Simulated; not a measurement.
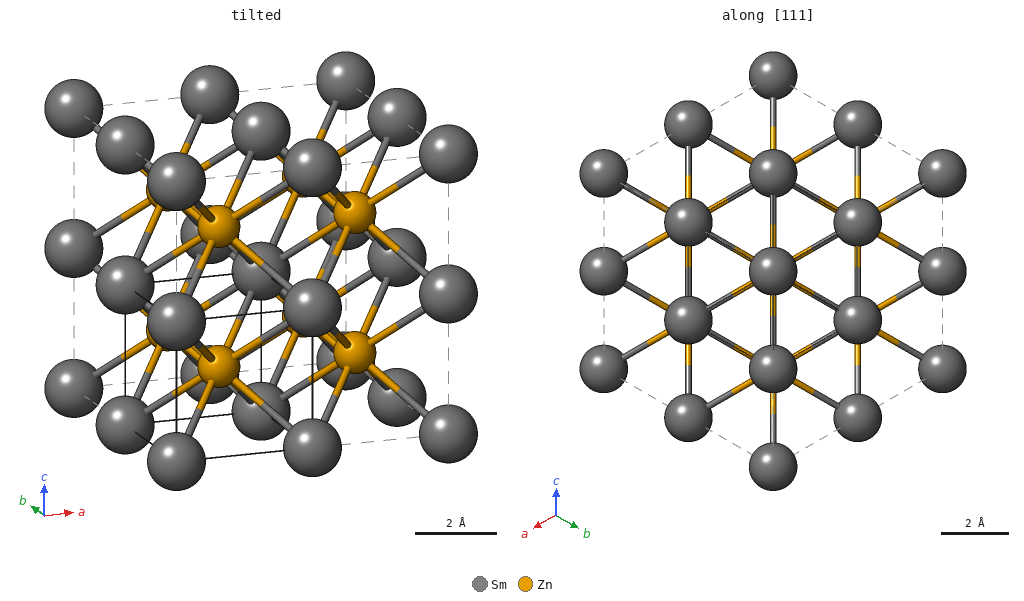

Ball-and-stick model, viewed slightly off an axis and along [111]. A 2×2×2 array of cells is drawn; the conventional unit cell has the solid edges.

Explain the picture.

Chemical formula SmZn. The structure has Pm-3m (No. 221) symmetry and a primitive cubic lattice. Type of structure: caesium chloride (CsCl, B2) type. The cell comprises 1 formula unit: 1 Sm, 1 Zn. Sm bonds to eight Zn in a cubic arrangement at about 3.1 Å. The neighbours of Zn are eight Sm in a cubic arrangement at about 3.1 Å. The bonds build a three-dimensional framework.

Its origin is a structure listed in the Materials Project. Earlier steps of the study may have refined or changed the cell and positions. It was the input of a calculation with the program.

The run behind this (2 atoms in its input) took 14 min (wall time) on one thread (processor not recorded). The program was a development build.
